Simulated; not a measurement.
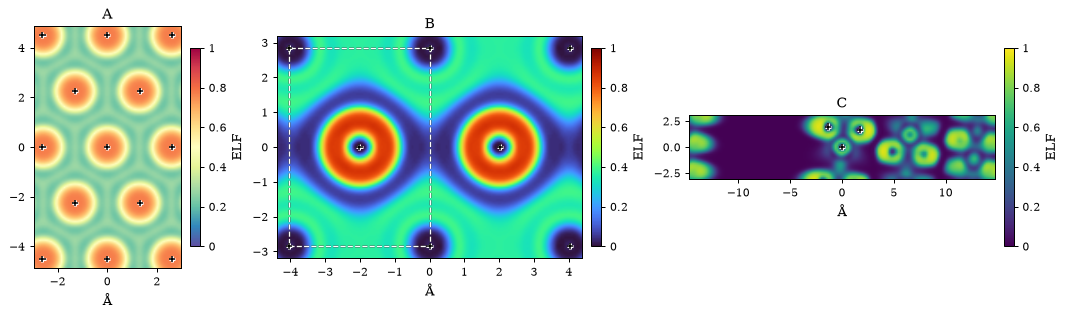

The ELF of 3 systems, each on a plane through atoms (crosses mark nuclei in the plane).

Level of theory: Kohn-Sham DFT of a periodic cell, r2SCAN, built-in PAW.

System 1: Rh, the (111) plane of the conventional cell. Space group Fm-3m; computed pressure about 30 GPa in this cell.

```yaml
crystal:
  lattice:
    - [3.69289, 0.00000, 0.00000]
    - [0.00000, 3.69289, 0.00000]
    - [0.00000, 0.00000, 3.69289]
  atoms:
    - { symbol: Rh, position: [0.00000, 0.00000, 0.00000] }
    - { symbol: Rh, position: [0.50000, 0.50000, 0.00000] }
    - { symbol: Rh, position: [0.50000, 0.00000, 0.50000] }
    - { symbol: Rh, position: [0.00000, 0.50000, 0.50000] }
```

System 2: WS₂, the (111) plane of the conventional cell. Space group P3m1; a structure from a database of computed crystals, not necessarily the ambient phase.

```yaml
crystal:
  lattice:
    - [3.18295, 0.00000, 0.00000]
    - [-1.59148, 2.75652, 0.00000]
    - [0.00000, 0.00000, 28.53222]
  atoms:
    - { symbol: W, position: [0.66667, 0.33333, 0.43436] }
    - { symbol: W, position: [0.66667, 0.33333, 0.88553] }
    - { symbol: W, position: [0.00000, 0.00000, 0.65929] }
    - { symbol: S, position: [0.66667, 0.33333, 0.60463] }
    - { symbol: S, position: [0.00000, 0.00000, 0.37971] }
    - { symbol: S, position: [0.00000, 0.00000, 0.83085] }
    - { symbol: S, position: [0.66667, 0.33333, 0.71395] }
    - { symbol: S, position: [0.00000, 0.00000, 0.48903] }
    - { symbol: S, position: [0.00000, 0.00000, 0.94019] }
```

System 3: SrTl, the (011) plane of the conventional cell. Space group Pm-3m.

Which map belongs to which system?

Answer. Panel A is system 1, Rh: the plane holds Rh. Rh–Rh (2.61 Å): the ELF is about 0.25 at the midpoint: no shared electron pair shows on this line. Panel B is system 3, SrTl: the plane holds Tl and Sr. Sr–Tl (3.49 Å): the ELF is about 0.20 at the midpoint and 0.05 at its lowest between the atoms: no shared electron pair shows on this line. Panel C is system 2, WS₂: the plane holds W and S. W–S (2.41 Å): the ELF peaks at about 0.85 in the valence shell of S, 0.8 Å from its nucleus, and is about 0.50 at the midpoint.

Time and hardware: 3 timed runs behind this needed 2.3 to 22 s of wall time each, on 2 to 4 threads of Arm Neoverse V1 or Arm Neoverse V2. Of these: r2SCAN cell relaxation, 7.5 s on 2 threads. Launch command of the longest: `dft run input.yaml --threads 4 --pin off --max-ram 11264MiB --backend cpu --events-out ev --progress --plain --runs-dir out`. The hosts were shared with other jobs. The program was a development build.
